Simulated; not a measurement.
```
Gd Ge
1.0
     0.00000    0.00000   -4.00180
    -4.29350    0.00000    0.00000
     0.00000   10.87174    0.00000
Gd Ge
4 4
Direct
  0.00000 0.50000 0.35912
  0.00000 0.00000 0.85912
  0.50000 0.50000 0.64088
  0.50000 0.00000 0.14088
  0.00000 0.50000 0.08044
  0.00000 0.00000 0.58044
  0.50000 0.50000 0.91956
  0.50000 0.00000 0.41956
```

Space group Cmcm (the run itself found Amm2); a cell that goes back to a database of computed crystals (as listed there, or changed since), not necessarily the ambient phase; spin-polarised.

All numbers below come from DFT, PBE, PAW with the program's default frozen-core files, scalar-relativistic.

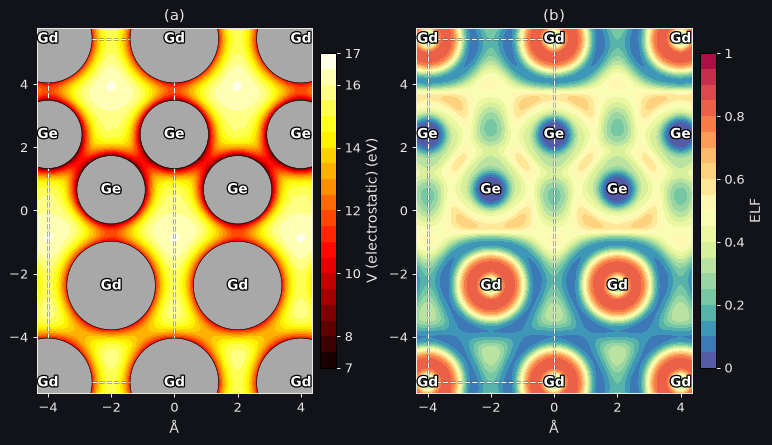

GdGe. (a) electrostatic potential energy of an electron; (b) ELF on the (010) plane of the cell of the magnetic structure. Grey discs cover the atomic cores in the potential map.

In a PAW calculation such maps are meaningful between the atoms, not at the nuclei.

Question: Read the bonding off the picture.

Answer: Atoms in the plane: Gd and Ge.
Ge–Ge (2.66 Å): the ELF reaches about 0.60 near the midpoint.
Gd–Ge (3.03 Å): the ELF peaks at about 0.55 in the valence shell of Ge, 1.2 Å from its nucleus, and drops to about 0.10 between the two atoms; no shared electron pair shows on this line.
The features right at Gd lie inside the PAW spheres, where the map follows smoothed inner orbitals and isn't to be read closely.
Outside the cores the potential energy rises away from the atoms and is highest about 2.3 Å from the nearest atoms; its zero is arbitrary.

Run time: the run behind this (4 atoms in its input) took 4.8 min of wall time on 2 threads of Arm Neoverse V1, with a peak memory of 1.5 GiB. The command was `dft run input.yaml --threads 2 --pin off --max-ram 6144MiB --backend cpu --events-out ev --progress --plain --runs-dir out`. The host was shared with other jobs. The program was a development build.
